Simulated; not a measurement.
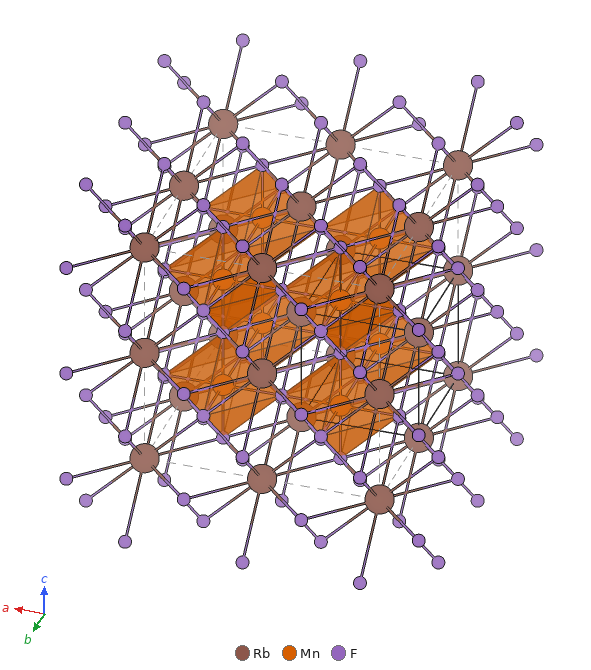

Crystal structure, polyhedral style, seen from a general direction. A 2×2×2 array of cells is drawn; the conventional unit cell has the solid edges. Some neighbours outside the box are added.

Pairs joined by sticks: F–Mn up to 2.55 Å, F–Rb up to 3.60 Å (cut-off distances).

The composition is RbMnF$_{3}$.

Q: Identify the structure type.

A: Cubic perovskite.

Q: What surrounds each F atom?

A: Each F has four Rb and two Mn in a distorted octahedral arrangement.

Q: Which atoms are bonded to Mn?

A: Each Mn has six F in an octahedral arrangement.

Q: How far does the bonding extend?

A: The bonds build a three-dimensional framework.

It goes back to a structure based on an entry of the Materials Project. The final geometry of a relaxation with the program, DFT PBEsol, scalar-relativistic, plane waves, PAW is shown.

Cost: a run of the PBEsol cell relaxation behind this (5 atoms in its input) took 17 s of wall time on one thread of Intel Xeon Platinum 8488C (Sapphire Rapids), with a peak memory of 0.47 GiB. The host was shared, and the program was a development build.
